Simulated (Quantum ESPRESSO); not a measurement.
**Band-structure run of Cd2TeSe (part 1 of 2)**

Cd2TeSe (P-4m2, 4 atoms in the cell), computed with Kohn-Sham DFT of a periodic cell, PBEsol, GBRV 1.5 PBEsol, no spin polarisation (Quantum ESPRESSO 7.5).

The structure derives from a Materials Project entry.

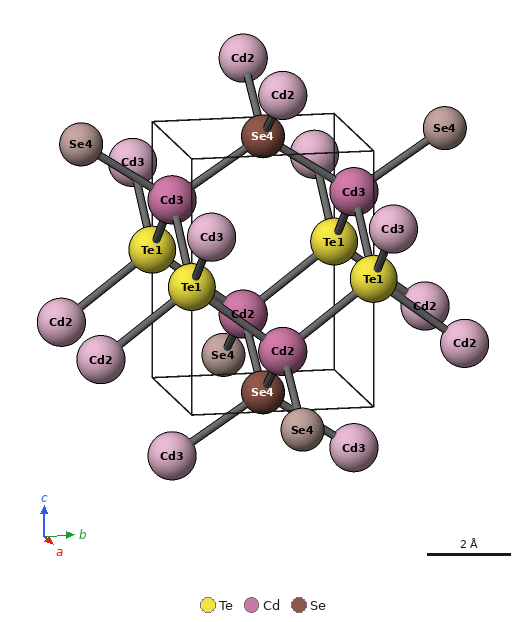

Figure 1. The structure as given in the input (ball-and-stick view of the cell of the calculation, seen slightly off an axis; neighbours outside the cell are drawn fainter; atoms are numbered from 1 in the order of the input). An atom can appear more than once, as a periodic image. Near neighbours in the periodic cell (some may lie outside the picture): Te has 4 Cd at 2.82 Å; Cd has 2 Se at 2.69 Å and 2 Te at 2.82 Å; Se has 4 Cd at 2.69 Å.

Input file
```
&CONTROL
  calculation = 'scf'
  prefix = 'pwscf'
  outdir = './tmp'
  pseudo_dir = './pseudo'
  tprnfor = .true.
  tstress = .true.
  disk_io = 'low'
/
&SYSTEM
  ibrav = 0
  celldm(1) = 8
  nat = 4
  ntyp = 3
  ecutwfc = 45
  ecutrho = 360
  nbnd = 26
  occupations = 'smearing'
  smearing = 'fd'
  degauss = 0.00367493
/
&ELECTRONS
  conv_thr = 8d-10
  electron_maxstep = 120
  mixing_beta = 0.5
/
ATOMIC_SPECIES
Te   127.6000 te_pbesol_v1.uspp.F.UPF
Cd   112.4140 cd_pbesol_v1.uspp.F.UPF
Se    78.9710 se_pbesol_v1.uspp.F.UPF
CELL_PARAMETERS alat
  1.0629361009144   0.0000000000000   0.0000000000000
  0.0000000000000   1.0629361009144   0.0000000000000
  0.0000000000000   0.0000000000000   1.4944032947877
ATOMIC_POSITIONS crystal
Te     0.0000000000    0.0000000000    0.5000000000
Cd     0.0000000000    0.5000000000    0.2323151000
Cd     0.5000000000    0.0000000000    0.7676849000
Se     0.5000000000    0.5000000000    0.0000000000
K_POINTS automatic
6 6 4 0 0 0
```

File bands.in
```
&CONTROL
  calculation = 'bands'
  prefix = 'pwscf'
  outdir = './tmp'
  pseudo_dir = './pseudo'
  disk_io = 'low'
  verbosity = 'high'
/
&SYSTEM
  ibrav = 0
  celldm(1) = 8
  nat = 4
  ntyp = 3
  ecutwfc = 45
  ecutrho = 360
  nbnd = 26
  occupations = 'smearing'
  smearing = 'fd'
  degauss = 0.00367493
/
&ELECTRONS
  conv_thr = 1d-08
  electron_maxstep = 120
  mixing_beta = 0.5
  diago_full_acc = .true.
  startingwfc = 'random'
/
ATOMIC_SPECIES
Te   127.6000 te_pbesol_v1.uspp.F.UPF
Cd   112.4140 cd_pbesol_v1.uspp.F.UPF
Se    78.9710 se_pbesol_v1.uspp.F.UPF
CELL_PARAMETERS alat
  1.0629361009144   0.0000000000000   0.0000000000000
  0.0000000000000   1.0629361009144   0.0000000000000
  0.0000000000000   0.0000000000000   1.4944032947877
ATOMIC_POSITIONS crystal
Te     0.0000000000    0.0000000000    0.5000000000
Cd     0.0000000000    0.5000000000    0.2323151000
Cd     0.5000000000    0.0000000000    0.7676849000
Se     0.5000000000    0.5000000000    0.0000000000
K_POINTS crystal
60
 0.0000000000  0.0000000000  0.0000000000 1
 0.0000000000  0.0833333333  0.0000000000 1
 0.0000000000  0.1666666667  0.0000000000 1
 0.0000000000  0.2500000000  0.0000000000 1
 0.0000000000  0.3333333333  0.0000000000 1
 0.0000000000  0.4166666667  0.0000000000 1
 0.0000000000  0.5000000000  0.0000000000 1
 0.0833333333  0.5000000000  0.0000000000 1
 0.1666666667  0.5000000000  0.0000000000 1
 0.2500000000  0.5000000000  0.0000000000 1
 0.3333333333  0.5000000000  0.0000000000 1
 0.4166666667  0.5000000000  0.0000000000 1
 0.5000000000  0.5000000000  0.0000000000 1
 0.4444444444  0.4444444444  0.0000000000 1
 0.3888888889  0.3888888889  0.0000000000 1
 0.3333333333  0.3333333333  0.0000000000 1
 0.2777777778  0.2777777778  0.0000000000 1
 0.2222222222  0.2222222222  0.0000000000 1
 0.1666666667  0.1666666667  0.0000000000 1
 0.1111111111  0.1111111111  0.0000000000 1
 0.0555555556  0.0555555556  0.0000000000 1
 0.0000000000  0.0000000000  0.0000000000 1
 0.0000000000  0.0000000000  0.1250000000 1
 0.0000000000  0.0000000000  0.2500000000 1
 0.0000000000  0.0000000000  0.3750000000 1
 0.0000000000  0.0000000000  0.5000000000 1
 0.0000000000  0.0833333333  0.5000000000 1
 0.0000000000  0.1666666667  0.5000000000 1
 0.0000000000  0.2500000000  0.5000000000 1
 0.0000000000  0.3333333333  0.5000000000 1
 0.0000000000  0.4166666667  0.5000000000 1
 0.0000000000  0.5000000000  0.5000000000 1
 0.0714285714  0.5000000000  0.5000000000 1
 0.1428571429  0.5000000000  0.5000000000 1
 0.2142857143  0.5000000000  0.5000000000 1
 0.2857142857  0.5000000000  0.5000000000 1
 0.3571428571  0.5000000000  0.5000000000 1
 0.4285714286  0.5000000000  0.5000000000 1
 0.5000000000  0.5000000000  0.5000000000 1
 0.4500000000  0.4500000000  0.5000000000 1
 0.4000000000  0.4000000000  0.5000000000 1
 0.3500000000  0.3500000000  0.5000000000 1
 0.3000000000  0.3000000000  0.5000000000 1
 0.2500000000  0.2500000000  0.5000000000 1
 0.2000000000  0.2000000000  0.5000000000 1
 0.1500000000  0.1500000000  0.5000000000 1
 0.1000000000  0.1000000000  0.5000000000 1
 0.0500000000  0.0500000000  0.5000000000 1
 0.0000000000  0.0000000000  0.5000000000 1
 0.0000000000  0.5000000000  0.0000000000 1
 0.0000000000  0.5000000000  0.1000000000 1
 0.0000000000  0.5000000000  0.2000000000 1
 0.0000000000  0.5000000000  0.3000000000 1
 0.0000000000  0.5000000000  0.4000000000 1
 0.0000000000  0.5000000000  0.5000000000 1
 0.5000000000  0.5000000000  0.0000000000 1
 0.5000000000  0.5000000000  0.1250000000 1
 0.5000000000  0.5000000000  0.2500000000 1
 0.5000000000  0.5000000000  0.3750000000 1
 0.5000000000  0.5000000000  0.5000000000 1
```

Launched with:
```bash
OMP_NUM_THREADS=1 mpirun -n 2 pw.x -nk 2 -in pw.in > pw.out
OMP_NUM_THREADS=1 mpirun -n 2 pw.x -nk 2 -in bands.in > bands.out
```

The program's output
```
This program is part of the open-source Quantum ESPRESSO suite
     for quantum simulation of materials; please cite
         "P. Giannozzi et al., J. Phys.:Condens. Matter 21 395502 (2009);
         "P. Giannozzi et al., J. Phys.:Condens. Matter 29 465901 (2017);
         "P. Giannozzi et al., J. Chem. Phys. 152 154105 (2020);
          URL
     in publications or presentations arising from this work. More details at

     Message from routine setup:
     using ibrav=0 with symmetry is DISCOURAGED, use correct ibrav instead

     K-points division:     npool     =       2
     Subspace diagonalization in iterative solution of the eigenvalue problem:
     a serial algorithm will be used

     G-vector sticks info
     --------------------
     sticks:   dense  smooth     PW     G-vecs:    dense   smooth      PW
     Sum        2077    1041    301                99797    35243    5591

     Using Slab Decomposition

     bravais-lattice index     =            0
     lattice parameter (alat)  =       8.0000  a.u.
     unit-cell volume          =     864.4743 (a.u.)^3
     number of atoms/cell      =            4
     number of atomic types    =            3
     number of electrons       =        36.00
     number of Kohn-Sham states=           26
     kinetic-energy cutoff     =      45.0000  Ry
     charge density cutoff     =     360.0000  Ry
     scf convergence threshold =      8.0E-10
     mixing beta               =       0.5000
     number of iterations used =            8  plain     mixing
     Exchange-correlation= SLA  PW   PSX  PSC
                           (   1   4  10   8   0   0   0)

     celldm(1)=   8.000000  celldm(2)=   0.000000  celldm(3)=   0.000000
     celldm(4)=   0.000000  celldm(5)=   0.000000  celldm(6)=   0.000000

     crystal axes: (cart. coord. in units of alat)
               a(1) = (   1.062936   0.000000   0.000000 )
               a(2) = (   0.000000   1.062936   0.000000 )
               a(3) = (   0.000000   0.000000   1.494403 )

     reciprocal axes: (cart. coord. in units 2 pi/alat)
               b(1) = (  0.940790  0.000000  0.000000 )
               b(2) = (  0.000000  0.940790  0.000000 )
               b(3) = (  0.000000  0.000000  0.669163 )

     PseudoPot. # 1 for Te read from file:
     te_pbesol_v1.uspp.F.UPF
     Pseudo is Ultrasoft + core correction, Zval =  6.0
     Generated by new atomic code, or converted to UPF format
     Using radial grid of  891 points,  5 beta functions with:
                l(1) =   0
                l(2) =   0
                l(3) =   1
                l(4) =   1
                l(5) =   2
     Q(r) pseudized with  6 coefficients,  rinner =    1.800   1.800   1.800
                                                       1.800   1.800

     PseudoPot. # 2 for Cd read from file:
     cd_pbesol_v1.uspp.F.UPF
     Pseudo is Ultrasoft + core correction, Zval = 12.0
     Generated by new atomic code, or converted to UPF format
     Using radial grid of  889 points,  6 beta functions with:
                l(1) =   0
                l(2) =   0
                l(3) =   1
                l(4) =   1
                l(5) =   2
                l(6) =   2
     Q(r) pseudized with  6 coefficients,  rinner =    1.000   1.000   1.000
                                                       1.000   1.000

     PseudoPot. # 3 for Se read from file:
     se_pbesol_v1.uspp.F.UPF
     Pseudo is Ultrasoft + core correction, Zval =  6.0
     Generated by new atomic code, or converted to UPF format
     Using radial grid of  877 points,  6 beta functions with:
                l(1) =   0
                l(2) =   0
                l(3) =   1
                l(4) =   1
                l(5) =   2
                l(6) =   2
     Q(r) pseudized with  8 coefficients,  rinner =    1.300   1.300   1.300
                                                       1.300   1.300

     atomic species   valence    mass     pseudopotential
     Te                6.00   127.60000     Te( 1.00)
     Cd               12.00   112.41400     Cd( 1.00)
     Se                6.00    78.97100     Se( 1.00)

      8 Sym. Ops. (no inversion) found

   Cartesian axes

     site n.     atom                  positions (alat units)
         1        Te     tau(   1) = (   0.0000000   0.0000000   0.7472016  )
         2        Cd     tau(   2) = (   0.0000000   0.5314681   0.3471725  )
         3        Cd     tau(   3) = (   0.5314681   0.0000000   1.1472308  )
         4        Se     tau(   4) = (   0.5314681   0.5314681   0.0000000  )

     number of k points=    30  Fermi-Dirac smearing, width (Ry)=  0.0037
                       cart. coord. in units 2pi/alat
        k(    1) = (   0.0000000   0.0000000   0.0000000), wk =   0.0138889
        k(    2) = (   0.0000000   0.0000000   0.1672909), wk =   0.0277778
        k(    3) = (   0.0000000   0.0000000  -0.3345817), wk =   0.0138889
        k(    4) = (   0.0000000   0.1567984   0.0000000), wk =   0.0555556
        k(    5) = (   0.0000000   0.1567984   0.1672909), wk =   0.1111111
        k(    6) = (   0.0000000   0.1567984  -0.3345817), wk =   0.0555556
        k(    7) = (   0.0000000   0.3135968   0.0000000), wk =   0.0555556
        k(    8) = (   0.0000000   0.3135968   0.1672909), wk =   0.1111111
        k(    9) = (   0.0000000   0.3135968  -0.3345817), wk =   0.0555556
        k(   10) = (   0.0000000  -0.4703952   0.0000000), wk =   0.0277778
        k(   11) = (   0.0000000  -0.4703952   0.1672909), wk =   0.0555556
        k(   12) = (   0.0000000  -0.4703952  -0.3345817), wk =   0.0277778
        k(   13) = (   0.1567984   0.1567984   0.0000000), wk =   0.0555556
        k(   14) = (   0.1567984   0.1567984   0.1672909), wk =   0.1111111
        k(   15) = (   0.1567984   0.1567984  -0.3345817), wk =   0.0555556
        k(   16) = (   0.1567984   0.3135968   0.0000000), wk =   0.1111111
        k(   17) = (   0.1567984   0.3135968   0.1672909), wk =   0.2222222
        k(   18) = (   0.1567984   0.3135968  -0.3345817), wk =   0.1111111
        k(   19) = (   0.1567984  -0.4703952   0.0000000), wk =   0.0555556
        k(   20) = (   0.1567984  -0.4703952   0.1672909), wk =   0.1111111
        k(   21) = (   0.1567984  -0.4703952  -0.3345817), wk =   0.0555556
        k(   22) = (   0.3135968   0.3135968   0.0000000), wk =   0.0555556
        k(   23) = (   0.3135968   0.3135968   0.1672909), wk =   0.1111111
        k(   24) = (   0.3135968   0.3135968  -0.3345817), wk =   0.0555556
        k(   25) = (   0.3135968  -0.4703952   0.0000000), wk =   0.0555556
        k(   26) = (   0.3135968  -0.4703952   0.1672909), wk =   0.1111111
        k(   27) = (   0.3135968  -0.4703952  -0.3345817), wk =   0.0555556
        k(   28) = (  -0.4703952  -0.4703952   0.0000000), wk =   0.0138889
        k(   29) = (  -0.4703952  -0.4703952   0.1672909), wk =   0.0277778
        k(   30) = (  -0.4703952  -0.4703952  -0.3345817), wk =   0.0138889

     Dense  grid:    99797 G-vectors     FFT dimensions: (  54,  54,  75)

     Smooth grid:    35243 G-vectors     FFT dimensions: (  40,  40,  54)

     Initial potential from superposition of free atoms

     starting charge      34.9997, renormalised to      36.0000

     negative rho (up, down):  4.373E-02 0.000E+00
     Starting wfcs are   26 randomized atomic wfcs

     Self-consistent Calculation

     iteration #  1     ecut=    45.00 Ry     beta= 0.50
     Davidson diagonalization with overlap
     ethr =  1.00E-02,  avg # of iterations =  3.9

     Threshold (ethr) on eigenvalues was too large:
     Diagonalizing with lowered threshold

     Davidson diagonalization with overlap
     ethr =  4.80E-04,  avg # of iterations =  2.3

     negative rho (up, down):  4.260E-02 0.000E+00

     total energy              =    -298.79124278 Ry
     estimated scf accuracy    <       0.16900716 Ry

     iteration #  2     ecut=    45.00 Ry     beta= 0.50
     Davidson diagonalization with overlap
     ethr =  4.69E-04,  avg # of iterations =  2.3

     negative rho (up, down):  4.320E-02 0.000E+00

     total energy              =    -298.83955026 Ry
     estimated scf accuracy    <       0.01491394 Ry

     iteration #  3     ecut=    45.00 Ry     beta= 0.50
     Davidson diagonalization with overlap
     ethr =  4.14E-05,  avg # of iterations =  3.4

     negative rho (up, down):  4.356E-02 0.000E+00

     total energy              =    -298.84127972 Ry
     estimated scf accuracy    <       0.00169300 Ry

     iteration #  4     ecut=    45.00 Ry     beta= 0.50
     Davidson diagonalization with overlap
     ethr =  4.70E-06,  avg # of iterations =  5.9

     negative rho (up, down):  4.365E-02 0.000E+00

     total energy              =    -298.84143304 Ry
     estimated scf accuracy    <       0.00028272 Ry

     iteration #  5     ecut=    45.00 Ry     beta= 0.50
     Davidson diagonalization with overlap
     ethr =  7.85E-07,  avg # of iterations =  5.6

     negative rho (up, down):  4.371E-02 0.000E+00

     total energy              =    -298.84155816 Ry
     estimated scf accuracy    <       0.00001160 Ry

     iteration #  6     ecut=    45.00 Ry     beta= 0.50
     Davidson diagonalization with overlap
     ethr =  3.22E-08,  avg # of iterations =  5.4

     negative rho (up, down):  4.378E-02 0.000E+00

     total energy              =    -298.84157047 Ry
     estimated scf accuracy    <       0.00000141 Ry

     iteration #  7     ecut=    45.00 Ry     beta= 0.50
     Davidson diagonalization with overlap
     ethr =  3.93E-09,  avg # of iterations =  4.0

     negative rho (up, down):  4.377E-02 0.000E+00

     total energy              =    -298.84157101 Ry
     estimated scf accuracy    <       0.00000022 Ry

     iteration #  8     ecut=    45.00 Ry     beta= 0.50
     Davidson diagonalization with overlap
     ethr =  5.99E-10,  avg # of iterations =  4.0

     negative rho (up, down):  4.378E-02 0.000E+00

     total energy              =    -298.84157111 Ry
     estimated scf accuracy    <       0.00000001 Ry
```

The PBEsol band structure behind this (4 atoms in its input) needed 1.7 min (wall time) on 2 MPI ranks of Intel Xeon 6975P-C (Granite Rapids). The host was shared, so the time is rough.
